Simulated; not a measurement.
TmZn (Pm-3m, No. 221): a calculation's starting geometry.

```cif
data_structure
_symmetry_space_group_name_H-M 'Pm-3m'
_symmetry_Int_Tables_number 221
_cell_length_a 3.5140
_cell_length_b 3.5140
_cell_length_c 3.5140
_cell_angle_alpha 90.000
_cell_angle_beta 90.000
_cell_angle_gamma 90.000
_cell_volume 43.39
loop_
_atom_site_label
_atom_site_type_symbol
_atom_site_symmetry_multiplicity
_atom_site_Wyckoff_symbol
_atom_site_fract_x
_atom_site_fract_y
_atom_site_fract_z
_atom_site_occupancy
Zn1 Zn 1 b 0.50000 0.50000 0.50000 1
Tm1 Tm 1 a 0.00000 0.00000 0.00000 1
```

### What will a projected-potential map along [001] show? Computed as the sum of neutral-atom potentials (tabulated electron scattering factors, B = 0.5 Å²) projected along the beam and smoothed by 0.25 Å; brighter is more positive. The display is stretched by a gamma of 0.7; percentages refer to the linear signal.

The columns repeat on a square net with a repeat of 3.51 Å (plane group p4mm). The brightest columns hold 1 Tm per repeat; in falling brightness follow 1 Zn (about 50 %). Brightness is counted from the darkest point of the image. The closest visible columns (Zn and Tm) are 2.48 Å apart in projection. Along the beam the structure repeats every 3.51 Å (by the cell; the image doesn't show it).

```json
{"column": "Tm", "atoms along the beam per repeat": "1 Tm", "peak brightness": "100 %"}
{"column": "Zn", "atoms along the beam per repeat": "1 Zn", "peak brightness": "50 %"}
```

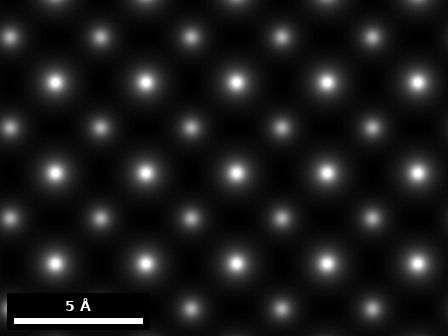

The simulated image.

### What mean inner potential do neutral atoms give for this crystal?

About 22 V (the sum of the forward scattering factors over the cell volume; bonding usually lowers the true value).

Run time: the run behind this (4 atoms in its input) took 6.8 s (wall time) on 2 threads (processor not recorded). The program was a development build.
